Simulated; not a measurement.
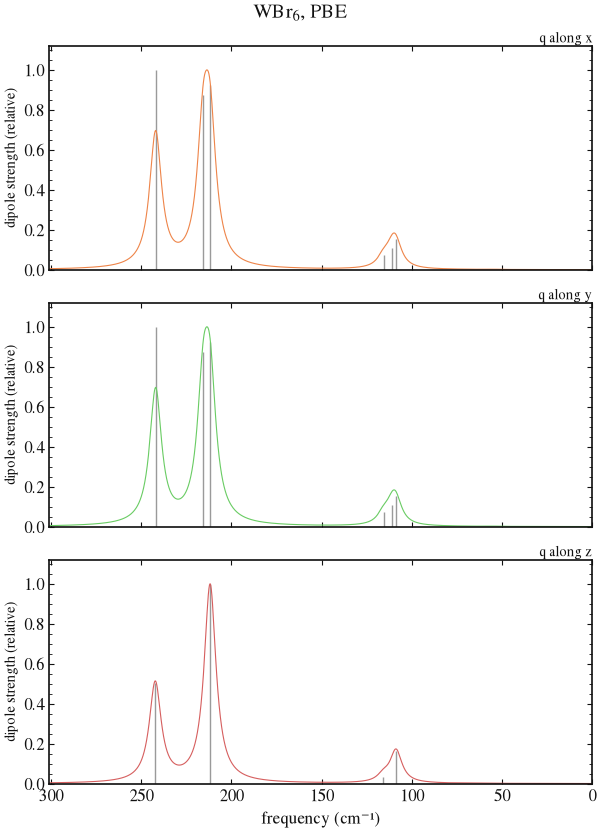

Calculation: optical phonons of an insulator on the approach to the zone centre along x, y and z with the field of polar modes, imaginary frequencies are negative; plane waves with PAW datasets. Level: PBE, no spin polarisation.

| setting | value |
| --- | --- |
| wave cutoff | 420 eV |
| k mesh | 6×6×6 |
| occupations | fixed |
| pressure | 0 GPa |

Structure:
```cif
data_structure
_symmetry_space_group_name_H-M 'P 1'
_symmetry_Int_Tables_number 1
_cell_length_a 7.4196
_cell_length_b 7.4196
_cell_length_c 7.4196
_cell_angle_alpha 56.496
_cell_angle_beta 56.496
_cell_angle_gamma 56.496
_cell_volume 265.43
loop_
_atom_site_label
_atom_site_type_symbol
_atom_site_fract_x
_atom_site_fract_y
_atom_site_fract_z
_atom_site_occupancy
W1 W 0.00000 0.00000 0.00000 1
Br1 Br 0.21700 0.64178 0.91150 1
Br2 Br 0.91150 0.21700 0.64178 1
Br3 Br 0.64178 0.91150 0.21700 1
Br4 Br 0.78300 0.35822 0.08850 1
Br5 Br 0.08850 0.78300 0.35822 1
Br6 Br 0.35822 0.08850 0.78300 1
```

Caption: Polar optical modes, transverse and longitudinal, for each direction of approach to the zone centre for WBr₆, space group R-3 (No. 148). Lines are broadened by Lorentzians of 8 cm⁻¹ full width; each panel is scaled to its strongest line.

Along x the polar lines lie at 108.7, 110.8, 115.6, 211.8, 215.6, 242.0 cm⁻¹; along y the polar lines lie at 108.7, 110.8, 115.6, 211.8, 215.6, 242.0 cm⁻¹; along z the polar lines lie at 108.7, 115.7, 211.8, 242.2 cm⁻¹ (lines above 2 % of the strongest).

Caveats: response not fully shown to be converged on the k mesh.

The PBE phonon run behind this took 18 min on one thread of Intel Xeon 6975P-C (Granite Rapids), with a peak memory of 2.2 GiB. Launch command: `dft run input.yaml --threads 1 --pin off --max-ram 2560MiB --backend cpu --events-out ev --progress --plain --runs-dir out`. The host was shared, so the time is rough. The program was a development build.
